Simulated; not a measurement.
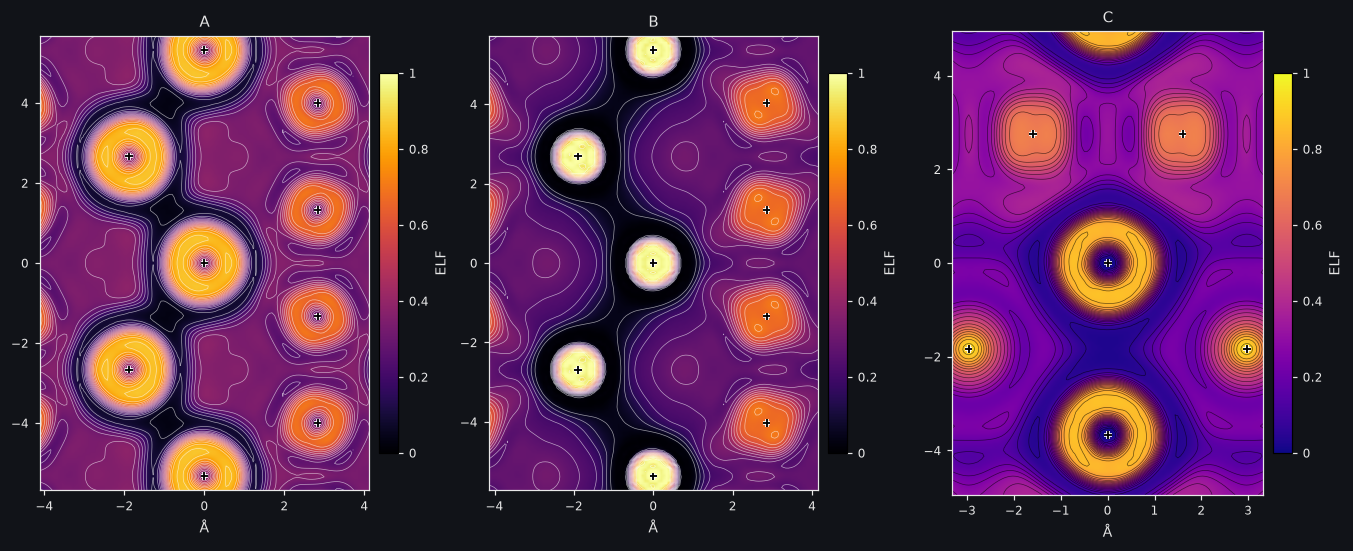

The electron localisation function of 3 systems, each on a plane through atoms (crosses mark nuclei in the plane).

Level of theory: DFT r2SCAN, scalar-relativistic, plane waves, PAW.

System 1: Sr$_{2}$CdPt$_{2}$, the (100) plane of the conventional cell. Space group Immm.

System 2: LiPt$_{2}$, the (101) plane of the conventional cell. Space group Fd-3m; computed pressure about −11 GPa in this cell.

```yaml
crystal:
  lattice:
    - [7.60000, 0.00000, 0.00000]
    - [0.00000, 7.60000, 0.00000]
    - [0.00000, 0.00000, 7.60000]
  atoms:
    - { symbol: Li, position: [0.00000, 0.00000, 0.00000] }
    - { symbol: Li, position: [0.50000, 0.50000, 0.00000] }
    - { symbol: Li, position: [0.50000, 0.00000, 0.50000] }
    - { symbol: Li, position: [0.00000, 0.50000, 0.50000] }
    - { symbol: Li, position: [0.25000, 0.25000, 0.25000] }
    - { symbol: Li, position: [0.75000, 0.75000, 0.25000] }
    - { symbol: Li, position: [0.75000, 0.25000, 0.75000] }
    - { symbol: Li, position: [0.25000, 0.75000, 0.75000] }
    - { symbol: Pt, position: [0.62500, 0.12500, 0.12500] }
    - { symbol: Pt, position: [0.12500, 0.62500, 0.12500] }
    - { symbol: Pt, position: [0.12500, 0.12500, 0.62500] }
    - { symbol: Pt, position: [0.62500, 0.62500, 0.62500] }
    - { symbol: Pt, position: [0.62500, 0.37500, 0.37500] }
    - { symbol: Pt, position: [0.12500, 0.87500, 0.37500] }
    - { symbol: Pt, position: [0.12500, 0.37500, 0.87500] }
    - { symbol: Pt, position: [0.62500, 0.87500, 0.87500] }
    - { symbol: Pt, position: [0.87500, 0.37500, 0.12500] }
    - { symbol: Pt, position: [0.37500, 0.87500, 0.12500] }
    - { symbol: Pt, position: [0.37500, 0.37500, 0.62500] }
    - { symbol: Pt, position: [0.87500, 0.87500, 0.62500] }
    - { symbol: Pt, position: [0.87500, 0.12500, 0.37500] }
    - { symbol: Pt, position: [0.37500, 0.62500, 0.37500] }
    - { symbol: Pt, position: [0.37500, 0.12500, 0.87500] }
    - { symbol: Pt, position: [0.87500, 0.62500, 0.87500] }
```

System 3: YIr$_{2}$, the (011) plane of the conventional cell. Space group Fd-3m; computed without spin polarisation.

Which map belongs to which system?

Panel A is system 3, YIr$_{2}$: the plane holds Y and Ir. Ir–Ir (2.67 Å): the ELF is about 0.35 at the midpoint. Panel B is system 2, LiPt$_{2}$: the plane holds Li and Pt. Pt–Pt (2.69 Å): the ELF is about 0.30 at the midpoint: no localised pair shows between them. Panel C is system 1, Sr$_{2}$CdPt$_{2}$: the plane holds Sr, Cd and Pt. Sr–Pt (3.19 Å): the ELF is about 0.15 at the midpoint (no shared electron pair shows on this line).

Wall-clock times: r2SCAN single point (2 runs, 5 to 6 atoms), 25 s to 2 min each on one thread of Arm Neoverse V2; r2SCAN cell relaxation (6 atoms), 2.6 min on one thread of Arm Neoverse N1. Launch command: `dft run input.yaml --threads 1 --pin off --max-ram 2560MiB --backend cpu --events-out ev --progress --plain --runs-dir out`. Each time covers all that its run computed. The hosts were shared, so the times are rough. The program was a development build.
